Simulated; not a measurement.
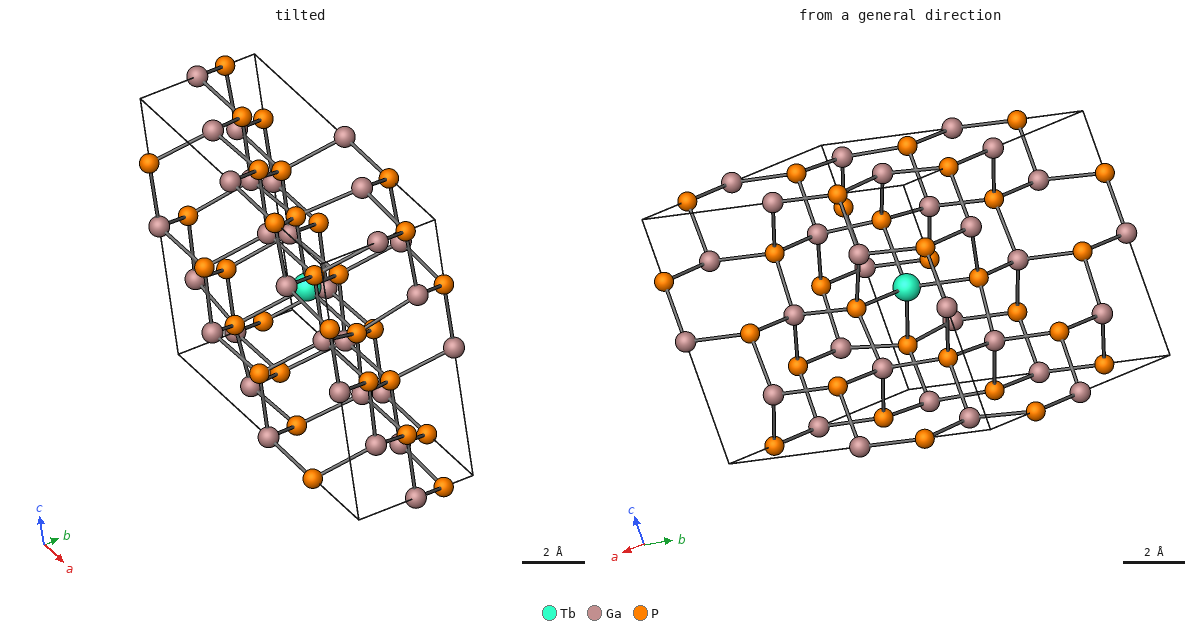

A ball-and-stick rendering, viewed slightly off an axis and from a general direction. The outline marks the supercell. The host is GaP, in a cell of 32 sites, and the cell carries a charge of +1.

**Name the defect and give its surroundings.**

Terbium on a gallium site (a substitutional impurity). It is bonded to four P in a tetrahedral arrangement at about 2.6 Å.

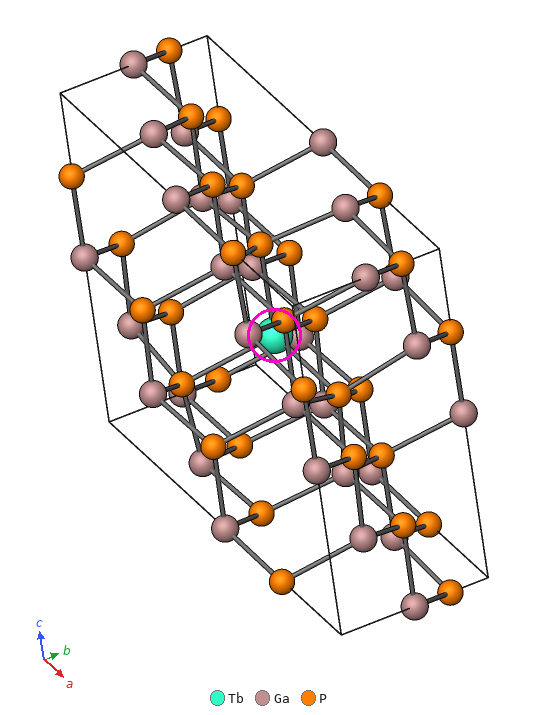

The same cell with a ring at the defect's site.

Source of the structure: a structure listed in the Materials Project, repeated into a supercell with a point defect put in. Earlier steps of the study may have refined or changed the cell and positions. It was set up as input for a calculation with the program.

Time and hardware: the PBEsol+U relaxation behind this (32 atoms in its input) was stopped at its time limit after 15 min of wall time on 8 threads of Arm Neoverse V2, with a peak memory of 4.3 GiB. The machine was shared with other jobs. The program was a development build.
